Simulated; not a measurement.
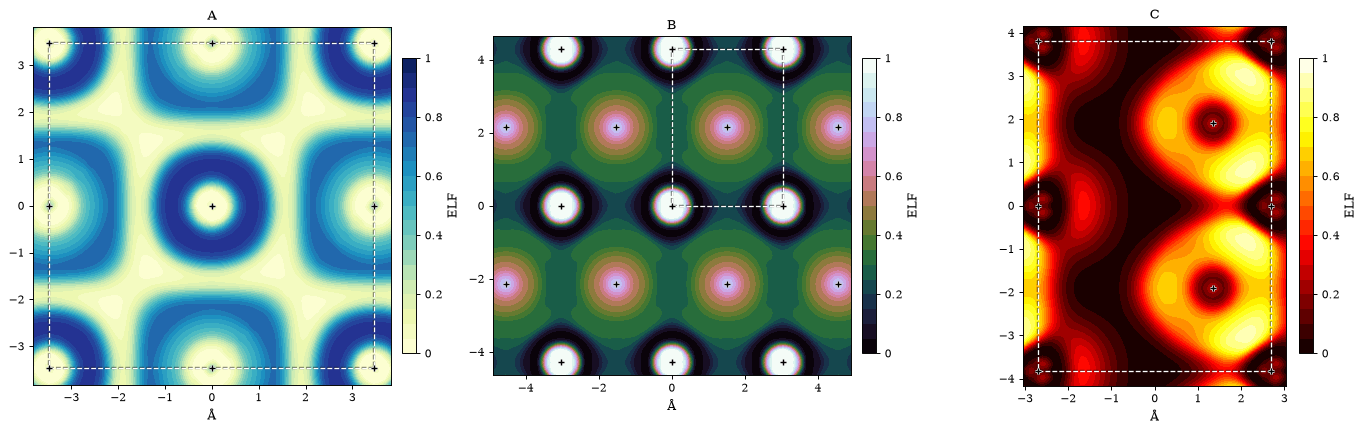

The electron localisation function of 3 systems, each on a plane through atoms (crosses mark nuclei in the plane).

These are results of DFT, PBEsol, PAW with the program's default frozen-core files, scalar-relativistic; relaxation of cell and atoms, not measurements.

System 1: AlAs, the (101) plane of the conventional cell. Space group F-43m; computed pressure about 15 GPa in this cell.

```
Al As
1.0
     5.39551    0.00000    0.00000
     0.00000    0.00000   -5.39551
     0.00000    5.39551    0.00000
Al As
4 4
Cartesian
  2.6978 0.0000 -2.6978
  0.0000 2.6978 -2.6978
  0.0000 0.0000 0.0000
  2.6978 2.6978 0.0000
  4.0466 1.3489 -4.0466
  1.3489 4.0466 -4.0466
  1.3489 1.3489 -1.3489
  4.0466 4.0466 -1.3489
```

System 2: BaTe, the (001) plane of the conventional cell. Space group Fm-3m.

```
Ba Te
1.0
     6.94274    0.00000    0.00000
     0.00000    6.94274    0.00000
     0.00000    0.00000    6.94274
Ba Te
4 4
Cartesian
  0.0000 0.0000 0.0000
  3.4714 3.4714 0.0000
  3.4714 0.0000 3.4714
  0.0000 3.4714 3.4714
  3.4714 0.0000 0.0000
  0.0000 3.4714 0.0000
  0.0000 0.0000 3.4714
  3.4714 3.4714 3.4714
```

System 3: LiHg, the (011) plane of the conventional cell. Space group Pm-3m; computed pressure about 15 GPa in this cell; computed without spin polarisation.

```
CELL_PARAMETERS angstrom
3.03228 0.00000 0.00000
0.00000 3.03228 0.00000
0.00000 0.00000 3.03228
ATOMIC_POSITIONS crystal
Li 0.00000 0.00000 0.00000
Hg 0.50000 0.50000 0.50000
```

**Which map belongs to which system?**

Panel A is system 2, BaTe: the plane holds Ba and Te. Ba–Te (3.47 Å): the ELF peaks at about 0.70 in the valence shell of Te, 1.3 Å from its nucleus, and drops to about 0.15 between the two atoms; no shared electron pair shows on this line. Panel B is system 3, LiHg: the plane holds Li and Hg. Li–Hg (2.63 Å): the ELF is about 0.35 at the midpoint. Panel C is system 1, AlAs: the plane holds Al and As. Al–As (2.34 Å): the ELF peaks at about 0.90 between the atoms (a covalent bond).

Cost: 3 timed runs behind this (PBEsol relaxation; inputs of 2 atoms) took 4.4 to 11 s of wall time each, on one thread of Intel Xeon 6975P-C (Granite Rapids). Launch command: `dft run input.yaml --threads 1 --pin off --max-ram 3072MiB --backend cpu --events-out ev --progress --plain --runs-dir out`. The hosts were shared with other jobs. The program was a development build.
